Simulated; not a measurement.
# AlPO4: relaxation, part 2 of 2

Aim: for AlPO4, relax the crystal.

DFT PBE+D3(BJ), scalar-relativistic, plane waves, PAW. The steps go on from the part before.

### 4 The relaxation

The input, input.yaml:

```yaml
crystal:
  lattice:
    - [5.1223750123, -0.0221973372, -0.0169877643]
    - [-0.5260392231, 12.6199348466, 0.0477909616]
    - [-0.3837182862, -5.861593909, 11.2464440075]
  atoms:
    - { symbol: Al, position: [0.3057989346, 0.078024498, 0.1566683663] }
    - { symbol: Al, position: [0.6942010654, 0.921975502, 0.8433316337] }
    - { symbol: Al, position: [0.2915200989, 0.6328268493, 0.9847758399] }
    - { symbol: Al, position: [0.7084799011, 0.3671731507, 0.0152241601] }
    - { symbol: Al, position: [0.3014803758, 0.1204034799, 0.6436183086] }
    - { symbol: Al, position: [0.6985196242, 0.8795965201, 0.3563816914] }
    - { symbol: P, position: [0.1886346191, 0.8386728276, 0.9248696034] }
    - { symbol: P, position: [0.8113653809, 0.1613271724, 0.0751303966] }
    - { symbol: P, position: [0.2226741361, 0.0249806843, 0.3680762001] }
    - { symbol: P, position: [0.7773258639, 0.9750193157, 0.6319237999] }
    - { symbol: P, position: [0.1955054733, 0.353744915, 0.8707437918] }
    - { symbol: P, position: [0.8044945267, 0.646255085, 0.1292562082] }
    - { symbol: O, position: [0.2717737405, 0.0981111955, 0.3007355526] }
    - { symbol: O, position: [0.7282262595, 0.9018888045, 0.6992644474] }
    - { symbol: O, position: [0.2371820703, 0.7119435284, 0.9046704216] }
    - { symbol: O, position: [0.7628179297, 0.2880564716, 0.0953295784] }
    - { symbol: O, position: [0.2375293806, 0.9255440201, 0.0586761466] }
    - { symbol: O, position: [0.7624706194, 0.0744559799, 0.9413238534] }
    - { symbol: O, position: [0.6289197863, 0.1240585354, 0.1485512473] }
    - { symbol: O, position: [0.3710802137, 0.8759414646, 0.8514487527] }
    - { symbol: O, position: [0.9031979254, 0.8388089327, 0.8832840627] }
    - { symbol: O, position: [0.0968020746, 0.1611910673, 0.1167159373] }
    - { symbol: O, position: [0.2935037607, 0.1082154328, 0.5004481037] }
    - { symbol: O, position: [0.7064962393, 0.8917845672, 0.4995518963] }
    - { symbol: O, position: [0.2387946794, 0.4810616231, 0.8848422515] }
    - { symbol: O, position: [0.7612053206, 0.5189383769, 0.1151577485] }
    - { symbol: O, position: [0.9314404345, 0.9810960101, 0.3483809724] }
    - { symbol: O, position: [0.0685595655, 0.0189039899, 0.6516190276] }
    - { symbol: O, position: [0.6090093364, 0.0842557133, 0.6777519929] }
    - { symbol: O, position: [0.3909906636, 0.9157442867, 0.3222480071] }
    - { symbol: O, position: [0.6173914389, 0.6651061917, 0.0422600328] }
    - { symbol: O, position: [0.3826085611, 0.3348938083, 0.9577399672] }
    - { symbol: O, position: [0.912141702, 0.3308719993, 0.8963779096] }
    - { symbol: O, position: [0.087858298, 0.6691280007, 0.1036220904] }
    - { symbol: O, position: [0.2446071346, 0.2671447747, 0.7416571241] }
    - { symbol: O, position: [0.7553928654, 0.7328552253, 0.2583428759] }
basis:
  ecutwfc: 420
kpoints:
  mp_grid: { grid: [4, 2, 2] }
hamiltonian:
  xc: pbe
  dispersion: d3bj
scf:
  occupations: { method: gaussian, width: 0.02 }
output:
  forces: true
  stress: true
  eigenvalues: true
  write_density: true
  write_potential: true
  elf: true
  volumetric_format: npy
relax:
  adjacent_minimum: "off"
  f_tol: 0.02
  max_steps: 70
  cell: { stress_tol: 0.1 }
```

The run is started by

```console
$ dft run input.yaml --threads 8 --pin off --max-ram 16384MiB --backend cpu --events-out ev --progress --plain --runs-dir out
```

The program printed:

```text
Warning: RAYON_NUM_THREADS=8 ignored (pool sized by the plan → 8); use --threads N
Engine: dft, aarch64-unknown-linux-gnu
Pseudopotentials: kind: paw
Pseudopotential: Al, paw, valence charge 3, recommended cutoff 420 eV (normal), Al.paw
Pseudopotential: P, paw, valence charge 5, recommended cutoff 420 eV (normal), P.paw
Pseudopotential: O, paw, valence charge 6, recommended cutoff 420 eV (normal), O.paw
Functional definition: PBE
  parameter kappa = 0.804
  parameter beta = 0.06672455060314922
  exchange = pbe_x(kappa = kappa, mu = beta*pi^2/3)
  correlation = pbe_c(beta = beta)
Crystal: 36 atoms, lattice volume = 728.185 Å³
Basis set: ecut = 420 eV, 14229 PW (Γ), exchange–correlation on 72×180×180 points (8 copies of the dense FFT grid, shifted against one another)
Bands: 132, of which v1, the nominal top of the filled ones, is band 96 counted from 1 (95 counted from 0)
Symmetry: 2 space group operations
Space group: P-1 (ITA 2), of the structure as read, at distance tolerance 9.0e-5 Å
k-points: 12 of 16
Non-local potential: Al, projectors of the file, l = 0: 2, l = 1: 2, l = 2: 1
Non-local potential: P, projectors of the file, l = 0: 2, l = 1: 2, l = 2: 2
Non-local potential: O, projectors of the file, l = 0: 2, l = 1: 2, l = 2: 1
PAW form: soft (Blöchl's): semilocal exchange-correlation on the pseudo side does not see the compensation charge
PAW one-centre angular grid: Al, 110 points (default); XC on 64 Gauss nodes
PAW one-centre angular grid: P, 110 points (default); XC on 64 Gauss nodes
PAW one-centre angular grid: O, 110 points (default); XC on 64 Gauss nodes
Initial density: superposition of atomic densities (neutral atoms: chi_scale 0, normalization atom), corrected by the library's trained network
Initial wavefunctions: pseudopotential atomic-orbital guess
Functional: x = pbe(κ = 0.804, μ = 0.2195149727645171), c = pbe(β = 0.06672455060314922)
SCF iter   1: F=—  HF=-21416.139615 eV  |F-HF|=—  |Δ(HF+E_count)|=         —  Δρ=1.22e-3  dr2=1.02e-2  ethr=1.77e-3  ⟨swp⟩=8.1  Hψ=8455  notcnv=0  defer=220
preconditioner: auto → Resta (q_TF=auto, 2.185 Å⁻¹)  ε∞=2.4  [insulator: Δε(μ)=5.739 eV  Ē_g=16.322 eV  σ=0.020 eV  W_gap=1.00  n_scr=128 (ndim 8)  ℏωp=19.1 eV  f_vac=0.399  D(μ)=0.00/eV (n_scr^D=0)  ε∞_Penn≈2.4  vacuum switching on, ρ_ref=1.9e-2 e/Å³]
SCF iter   2: F=—  HF=-21416.149722 eV  |F-HF|=—  |Δ(HF+E_count)|=   1.01e-2  Δρ=6.37e-4  dr2=2.06e-3  ethr=5.32e-6  ⟨swp⟩=3.5  Hψ=3276  notcnv=0  defer=374
SCF iter   3: F=—  HF=-21416.154177 eV  |F-HF|=—  |Δ(HF+E_count)|=   4.45e-3  Δρ=2.90e-4  dr2=5.02e-4  ethr=1.07e-6  ⟨swp⟩=3.6  Hψ=2308  notcnv=0  defer=374
SCF iter   4: F=—  HF=-21416.154592 eV  |F-HF|=—  |Δ(HF+E_count)|=   4.16e-4  Δρ=6.89e-5  dr2=3.30e-5  ethr=2.61e-7  ⟨swp⟩=3.9  Hψ=2322  notcnv=0  defer=374
SCF iter   5: F=—  HF=-21416.154532 eV  |F-HF|=—  |Δ(HF+E_count)|=   6.06e-5  Δρ=2.74e-5  dr2=3.47e-6  ethr=1.72e-8  ⟨swp⟩=2.1  Hψ=2471  notcnv=0  defer=374
SCF iter   6: F=—  HF=-21416.154536 eV  |F-HF|=—  |Δ(HF+E_count)|=   4.52e-6  Δρ=1.39e-5  dr2=9.96e-7  ethr=1.81e-9  ⟨swp⟩=2.1  Hψ=2361  notcnv=0  defer=374
SCF iter   7: F=-21416.154537 eV  HF=-21416.154537 eV  |F-HF|=7.04e-9  |Δ(HF+E_count)|=   2.81e-7  Δρ=2.31e-6  dr2=2.85e-8  ethr=5.21e-11  ⟨swp⟩=25.0  Hψ=18286  notcnv=0
SCF 1 converged in 7 iterations: F = -21416.154537 eV  dr2 = 2.85e-8
relax step   1: F+E_penalty+E_count = -21416.15453665 eV  Δ(F+E_penalty+E_count) = +0.000e0 eV  max|allowed force component| = 1.920e-2 eV/Å  Δτ_max = 0.0000 Å  P = -0.044 GPa  Ω = 728.185 Å³  (7 SCF iters, dr2 threshold 1.00e-7 eV, accepted)
Initial density: handed on by an earlier stage of this run
Initial wavefunctions: pseudopotential atomic-orbital guess (no wavefunctions were taken with the density)
iter 1 solved again at ethr=7.11e-7 eV; its pass at ethr=3.10e-3 eV (dr2=1.36e-3 eV) is discarded
SCF iter   1: F=—  HF=-21416.154595 eV  |F-HF|=—  |Δ(HF+E_count)|=         —  Δρ=5.68e-6  dr2=9.87e-8  ethr=7.11e-7  ⟨swp⟩=9.0  Hψ=13986  notcnv=0  defer=1
eigensolver tolerance schedule: the retry pair's looser diagonalisation over-reported the residual by 13830.59 of it (diagonalisation noise at an unbounded share of the residual, at the tolerance the schedule requests for it); recorded, not acted on — ethr = c·dr2/N_el stays at c = 1.0e-1
preconditioner: auto → Resta (q_TF=auto, 2.185 Å⁻¹)  ε∞=2.4  [insulator: Δε(μ)=5.725 eV  Ē_g=16.293 eV  σ=0.020 eV  W_gap=1.00  n_scr=128 (ndim 8)  ℏωp=19.1 eV  f_vac=0.398  D(μ)=0.00/eV (n_scr^D=0)  ε∞_Penn≈2.4  vacuum switching on, ρ_ref=1.9e-2 e/Å³]
SCF iter   2: F=—  HF=-21416.154537 eV  |F-HF|=—  |Δ(HF+E_count)|=   5.87e-5  Δρ=3.05e-6  dr2=4.69e-8  ethr=5.14e-11  ⟨swp⟩=4.0  Hψ=4779  notcnv=0  defer=1
SCF iter   3: F=—  HF=-21416.154537 eV  |F-HF|=—  |Δ(HF+E_count)|=   4.75e-9  Δρ=2.04e-6  dr2=1.77e-8  ethr=2.44e-11  ⟨swp⟩=1.8  Hψ=1715  notcnv=0  defer=1
SCF iter   4: F=-21416.154537 eV  HF=-21416.154537 eV  |F-HF|=5.38e-10  |Δ(HF+E_count)|=   2.74e-9  Δρ=3.82e-7  dr2=1.04e-9  ethr=1.00e-12  ⟨swp⟩=13.8  Hψ=12857  notcnv=0
SCF 2 converged in 4 iterations: F = -21416.154537 eV  dr2 = 1.04e-9
relax step   2: F+E_penalty+E_count = -21416.15453667 eV  Δ(F+E_penalty+E_count) = -1.023e-8 eV  max|allowed force component| = 1.920e-2 eV/Å  Δτ_max = 0.0000 Å  P = -0.044 GPa  Ω = 728.185 Å³  stress off target by 9.97e-2 GPa  SCF on the basis re-selected at this cell (its energy is not comparable with the rows above)  (4 SCF iters)
basis re-selected at this cell: Δ(F+E_penalty+E_count) = -1.023e-8 eV, ΔP = -0.000 GPa vs the last step (what re-selecting the basis moved, of the pressure what is left beyond the Pulay correction that the steps carried, after the strain that the cell walked since its last selection, with what the two solves' SCF thresholds leave and, on support functions, any second-order correction that the steps lacked; it is no measure of the basis error at this ecutwfc). This SCF's stress stands 9.97e-2 GPa from its target on what of the cell is left free (relax.cell.stress_tol is 1.00e-1 GPa) and its largest allowed force component is 1.92e-2 eV/Å (relax.f_tol is 2.00e-2 eV/Å): within both
WARN: The output density's exchange-correlation potential varies sharply where the density is thin. Do not read a vacuum level from v_tot or v_xc, or from such a field of the output density. On a cell that repeats whose density bears no net charge and no dipole along the vacuum's axis use v_es (v_loc + v_h of the components); under efield.dipole_correction with no amplitude use v_es + v_field, which holds any external_charges[].barrier, or the levels of the report's work_function block, which leave it out; under a non-zero efield.amplitude the vacuum is tilted and has no level; on a cell that repeats and bears such a dipole with no correction it is tilted too, and efield.dipole_correction with no amplitude gives each side of its ramp a level where efield: is served; in a cell that repeats whose density bears a net charge (total_charge, or a fill off its count) it is curved and has none; of a slab under crystal.periodic whose density bears no net charge use v_es, which has a level on each side, short of where the two are joined; of another it falls or rises all the way out and has none; of a slab beside external_charges read slab_vacuum_level instead, which it has where they leave it neutral. The grid or the basis barely resolves most such structure, and the values can differ between equally converged runs; as a rule a tighter scf.convergence.dr2_threshold does not remove it. Where the density itself ripples (under the LDA too) a higher basis.ecutwfc lessens it. The files hold the spikes' plane waves up to the density's cutoff. Files: v_tot_of_output_density and the like, and their columns of v_z.tsv (output.write_potential); v_xc_of_output_density and the like, and their columns of v_comp_z.tsv (output.write_potential_components). Measured: with its Gaussian average of σ = 0.25 Å subtracted twice, the exchange-correlation potential is over 0.1 eV at 800 of the grid points where the equally averaged density (valence and model cores) is under 1e-3 e/Å³, and 0.455 eV at the most among them, at an averaged density of 9.0e-4 e/Å³. The input density's (outcome.potential() and, of a run that writes arrays, v_tot and v_xc) is over 0.1 eV, so measured, at 790 points of its own thin density, 0.455 eV at the most. See output.write_potential in the manual, Limitations
SCF converged after 4 iterations
Free energy (F): -21416.154537 eV
Harris-Foulkes:  -21416.154537 eV  (|F-HF|=5.38e-10)
Internal energy: -21416.154537 eV  (E = F + TS)
E sigma→0 (E₀):  -21416.154537 eV
Fermi energy:    1.429361 eV
--- Per-component energies (eV) ---
  E_band       = -1600.282491
  E_kinetic    = 4895.581544
  E_local      = -25599.976239  (includes V_loc(G=0)·N_el)
  E_nonlocal   = 1393.481738
  E_hartree    = 10740.083760
  E_xc         = -2396.779453
  E_vxc        = -2821.479544  (∫ρ·V_xc dr)
  E_paw        = -10033.944656  (= ΣΔE_a)
  E_vpaw       = -948.120324  (= ΣTr[D̂ρ^β])
  E_aug_tail   = 0.060816  (compensation charges beyond the density's cutoff)
  E_ewald      = -411.038643
  E_disp       = -3.623404  (pairwise vdW)
  E_smearing   = -0.000000  (= −TS)
  E_closure    = -0.000000  (closes the sum)
  Σ components = -21416.154537   (vs F -21416.154537, Δ=0.00e0)
--- Forces (eV/Å), atoms counted from 1 ---
  atom   1  Al     0.00948001    -0.00559651    -0.00270670
  atom   2  Al    -0.00948001     0.00559651     0.00270670
  atom   3  Al     0.00868285    -0.01920285     0.00085656
  atom   4  Al    -0.00868285     0.01920285    -0.00085656
  atom   5  Al     0.01419753     0.00847840    -0.01837920
  atom   6  Al    -0.01419753    -0.00847840     0.01837920
  atom   7  P     -0.00217393     0.01845164     0.00010672
  atom   8  P      0.00217393    -0.01845164    -0.00010672
  atom   9  P      0.01701888    -0.00055229     0.01004200
  atom  10  P     -0.01701888     0.00055229    -0.01004200
  atom  11  P     -0.00370967     0.01708107     0.00523259
  atom  12  P      0.00370967    -0.01708107    -0.00523259
  atom  13  O     -0.00268806     0.00371726     0.00197673
  atom  14  O      0.00268806    -0.00371726    -0.00197673
  atom  15  O      0.00149715    -0.00130408    -0.00576193
  atom  16  O     -0.00149715     0.00130408     0.00576193
  atom  17  O     -0.00309264    -0.00872358    -0.00018629
  atom  18  O      0.00309264     0.00872358     0.00018629
  atom  19  O      0.01019995     0.00142553    -0.01156652
  atom  20  O     -0.01019995    -0.00142553     0.01156652
  atom  21  O      0.00866595    -0.00316214     0.00233261
  atom  22  O     -0.00866595     0.00316214    -0.00233261
  atom  23  O      0.00012850     0.01101320     0.00110367
  atom  24  O     -0.00012850    -0.01101320    -0.00110367
  atom  25  O      0.01303719     0.00888074    -0.01147868
  atom  26  O     -0.01303719    -0.00888074     0.01147868
  atom  27  O      0.00620603     0.00184729    -0.00225262
  atom  28  O     -0.00620603    -0.00184729     0.00225262
  atom  29  O      0.00835825    -0.00420399     0.00347645
  atom  30  O     -0.00835825     0.00420399    -0.00347645
  atom  31  O     -0.01104256     0.01219338    -0.00513335
  atom  32  O      0.01104256    -0.01219338     0.00513335
  atom  33  O      0.00162034    -0.01411686     0.00380038
  atom  34  O     -0.00162034     0.01411686    -0.00380038
  atom  35  O     -0.00507987    -0.00975792     0.01511683
  atom  36  O      0.00507987     0.00975792    -0.01511683
  max |Σ_I F_I| component: 0.00e0 eV/Å
--- Stress (GPa, compression-positive) ---
       -0.092613      -0.018396      -0.017739
       -0.018391      -0.033336       0.015670
       -0.017728       0.015663      -0.006489
  P = ⅓ Tr σ = -0.0441 GPa (-0.441 kbar)
--- Band table (eV; the first three rows and the last of 12) ---
  k-point 0: bands = ["-21.5899", "-21.4774", "-21.4551", "-21.3992", "-21.3738", "-21.3255", "-19.3398", "-19.2488", "-19.2287", "-19.1985", "-19.1736", "-18.9773", "-18.9678", "-18.9577", "-18.9399", "-18.9381", "-18.9377", "-18.9289", "-18.9281", "-18.9041", "-18.9023", "-18.8947", "-18.8881", "-18.8781", "-10.5498", "-9.8965", "-9.8777", "-9.7149", "-9.5928", "-9.3195", "-8.2585", "-7.8904", "-7.7505", "-7.3134", "-7.3060", "-7.0780", "-6.9361", "-6.8966", "-6.8921", "-6.8437", "-6.7486", "-6.7245", "-6.6929", "-6.6415", "-6.6244", "-6.5249", "-6.5051", "-6.2906", "-4.7123", "-4.6073", "-4.5526", "-4.3080", "-4.2524", "-4.2117", "-4.1453", "-4.0560", "-3.9954", "-3.9580", "-3.8605", "-3.8592", "-3.6851", "-3.5953", "-3.5042", "-3.4384", "-3.4202", "-3.3618", "-3.3306", "-3.2674", "-3.2296", "-3.2038", "-3.1764", "-3.1728", "-3.1462", "-3.1444", "-3.1170", "-3.1165", "-3.0993", "-3.0799", "-2.4213", "-2.3391", "-2.2419", "-2.1165", "-2.0956", "-2.0337", "-1.9906", "-1.9490", "-1.8912", "-1.8576", "-1.8252", "-1.7492", "-1.6880", "-1.6751", "-1.5977", "-1.5099", "-1.4489", "-1.4338", "4.2918", "5.6569", "5.6931", "5.9745", "5.9966", "6.3070", "6.5014", "7.1832", "7.4417", "7.6113", "7.6583", "7.7137", "7.8049", "7.8114", "7.8227", "7.8734", "8.0080", "8.1890", "8.2473", "8.3449", "8.3560", "8.4184", "8.4719", "8.5699", "8.6418", "8.6823", "8.6925", "8.7960", "8.8296", "8.8930", "8.9721", "9.0602", "9.3721", "9.4482", "9.4892", "9.6281"]
[... 3 lines left out ...]
--- Relaxed structure (1 steps of the walk, 1 accepted, 1 SCFs on fresh bases) ---
  F+E_penalty+E_count = -21416.15453667 eV   max|allowed force component| = 1.920e-2 eV/Å   (the final SCF, on the basis selected at the relaxed cell)
  cell:  # Å, volume = 728.1849 Å³
    - [5.1223750123, -0.0221973372, -0.0169877643]
    - [-0.5260392231, 12.6199348466, 0.0477909616]
    - [-0.3837182862, -5.861593909, 11.2464440075]
  atoms:
    - { symbol: Al, position: [0.30579893459999996, 0.078024498, 0.1566683663] }
    - { symbol: Al, position: [0.6942010654, 0.921975502, 0.8433316336999999] }
    - { symbol: Al, position: [0.29152009889999997, 0.6328268493, 0.9847758399000001] }
    - { symbol: Al, position: [0.7084799011, 0.36717315070000006, 0.0152241601] }
    - { symbol: Al, position: [0.3014803758, 0.1204034799, 0.6436183085999999] }
    - { symbol: Al, position: [0.6985196242, 0.8795965200999999, 0.35638169140000003] }
    - { symbol: P, position: [0.1886346191, 0.8386728275999998, 0.9248696034] }
    - { symbol: P, position: [0.8113653808999999, 0.1613271724, 0.0751303966] }
    - { symbol: P, position: [0.22267413609999995, 0.024980684299999972, 0.3680762000999999] }
    - { symbol: P, position: [0.7773258638999998, 0.9750193156999998, 0.6319237998999999] }
    - { symbol: P, position: [0.19550547329999995, 0.35374491500000005, 0.8707437918] }
    - { symbol: P, position: [0.8044945266999999, 0.646255085, 0.1292562082] }
    - { symbol: O, position: [0.2717737405, 0.0981111955, 0.30073555260000007] }
    - { symbol: O, position: [0.7282262595, 0.9018888045, 0.6992644473999999] }
    - { symbol: O, position: [0.23718207029999996, 0.7119435284, 0.9046704215999999] }
    - { symbol: O, position: [0.7628179296999998, 0.2880564716, 0.09532957839999999] }
    - { symbol: O, position: [0.23752938059999998, 0.9255440201, 0.0586761466] }
    - { symbol: O, position: [0.7624706193999999, 0.07445597989999991, 0.9413238534] }
    - { symbol: O, position: [0.6289197862999999, 0.1240585354, 0.1485512473] }
    - { symbol: O, position: [0.3710802136999999, 0.8759414645999999, 0.8514487527] }
    - { symbol: O, position: [0.9031979253999999, 0.8388089327000001, 0.8832840627] }
    - { symbol: O, position: [0.0968020746, 0.16119106729999996, 0.11671593729999998] }
    - { symbol: O, position: [0.29350376069999995, 0.10821543279999994, 0.5004481037] }
    - { symbol: O, position: [0.7064962392999999, 0.8917845672, 0.49955189629999996] }
    - { symbol: O, position: [0.2387946794, 0.48106162309999995, 0.8848422514999998] }
    - { symbol: O, position: [0.7612053206, 0.5189383769, 0.11515774849999999] }
    - { symbol: O, position: [0.9314404345, 0.9810960101, 0.3483809724] }
    - { symbol: O, position: [0.0685595655, 0.018903989899999918, 0.6516190276] }
    - { symbol: O, position: [0.6090093363999999, 0.08425571329999995, 0.6777519928999999] }
    - { symbol: O, position: [0.39099066359999995, 0.9157442867000001, 0.32224800709999996] }
    - { symbol: O, position: [0.6173914388999999, 0.6651061917, 0.0422600328] }
    - { symbol: O, position: [0.38260856109999997, 0.33489380829999993, 0.9577399672] }
    - { symbol: O, position: [0.9121417019999999, 0.33087199930000005, 0.8963779095999999] }
    - { symbol: O, position: [0.08785829800000002, 0.6691280007, 0.10362209040000002] }
    - { symbol: O, position: [0.2446071346, 0.2671447747, 0.7416571241] }
    - { symbol: O, position: [0.7553928653999998, 0.7328552253000001, 0.25834287589999994] }
```

It took 63 s on 8 threads of Arm Neoverse N1, shared host; peak memory 4.3 GiB.

Step by step:

| step | energy from step 1 (eV/cell) | largest force component (eV/Å) | pressure (GPa) | volume (Å³) |
| --- | --- | --- | --- | --- |
| 1 | 0.0000 | 0.0192 | -0.04 | 728.18 |
| 2 | 0.0000 | 0.0192 | -0.04 | 728.18 |

Step 1 is the start. Step 2 repeats the geometry before it on a plane-wave basis chosen anew for that cell, so its energy need not be comparable with the rows above.

|  | before | after | change |
| --- | --- | --- | --- |
| a (Å) | 5.122 | 5.122 | 0.0 % |
| b (Å) | 12.631 | 12.631 | 0.0 % |
| c (Å) | 12.688 | 12.688 | 0.0 % |
| volume (Å³/atom) | 20.23 | 20.23 | 0.0 % |
| shortest distance (Å) | 1.535 | 1.535 | 0.0 % |
| space group (0.01 Å) | P-1 | P-1 | same |

Forces and stress were held to the start's 2 operations: a distortion of lower symmetry was not tested.

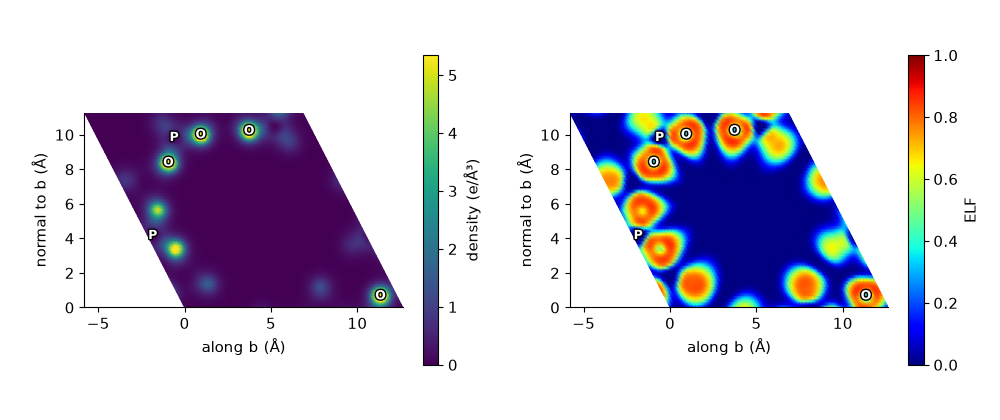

Density (left) and ELF (right) in a lattice plane of the grid's cell (edges 12.63 and 12.69 Å, at 0.223 of the third edge), which holds P and O. Only atoms in the plane are labelled; the density scale stops at 5.34 e/Å³. Both are smooth fields of the valence electrons: close to the nuclei they are not physical.

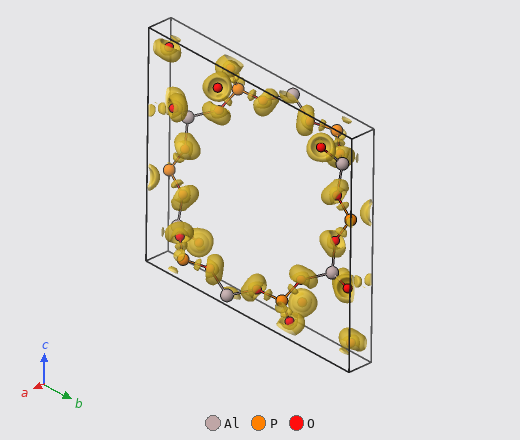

Surface of ELF = 0.81, drawn in one cell.

Maxima of ELF outside the ion cores: 0.87 beside O, off the lines to its neighbours, 0.6 Å from O; 0.87 on the O–Al line, 0.7 Å from O; 0.85 on the O–P line, 0.8 Å from O.

### 5 What came out

The summary covers parts 1 to 2. Changes of volume or cell count from the first structure of part 1.

| quantity | value |
| --- | --- |
| relaxed cell | a = 5.122 Å, b = 12.631 Å, c = 12.688 Å, α = 117.19°, β = 91.79°, γ = 92.64° |
| space group (0.01 Å) | P-1 (No. 2) |
| volume | 20.23 Å³/atom |

**Reading.** The relaxed volume is 0.8 % smaller than at the start.
